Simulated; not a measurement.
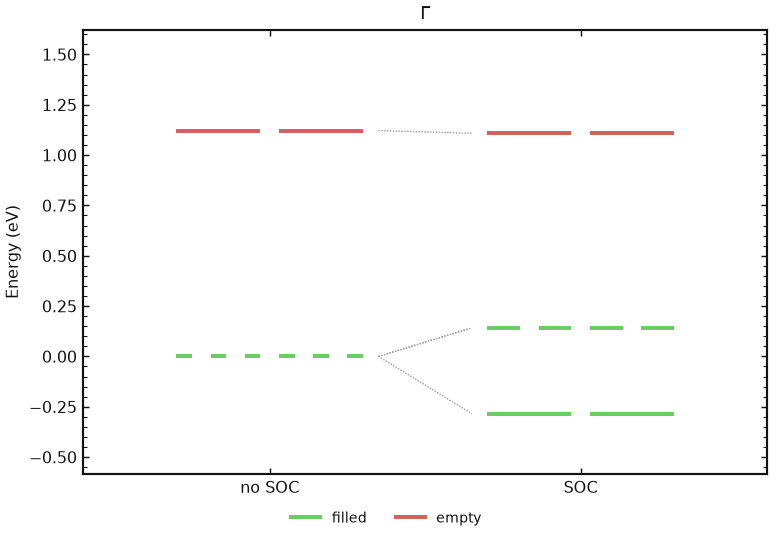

Levels at Γ, each bar one state with spin counted. Zero is the valence top without spin-orbit coupling, and the two sets are aligned on the mean of the six top valence states at Γ.

System: zincblende CuI, space group F-43m, 2 atoms in the primitive cell; cubic a = 6.063 Å. Run without spin-orbit coupling: PBE, built-in PAW set, 9×9×9 k mesh, 420 eV cutoff, Fermi-Dirac smearing of 0.03 eV. Run with it: PBE, built-in PAW set, 9×9×9 k mesh, 420 eV cutoff, Fermi-Dirac smearing of 0.03 eV. Neither carries moments.

> How does spin-orbit coupling split the valence top at Γ?

The threefold valence top at Γ (six states with spin) splits into a fourfold level on top and a twofold one 0.43 eV below it, the split-off level.

> What happens to the direct gaps?

The vertical gap goes from 1.12 to 0.97 eV at Γ. A third of the splitting is 0.14 eV, which accounts for the change at Γ: the fourfold level rises by about that much.

LDA, GGA and most meta-GGA functionals understate gaps.

Of two timed runs behind this (inputs of 2 atoms), the shorter took 20 s of wall time and the longer 83 s, on one thread of Arm Neoverse V1 or Arm Neoverse V2. The hosts were shared, and the program was a development build.
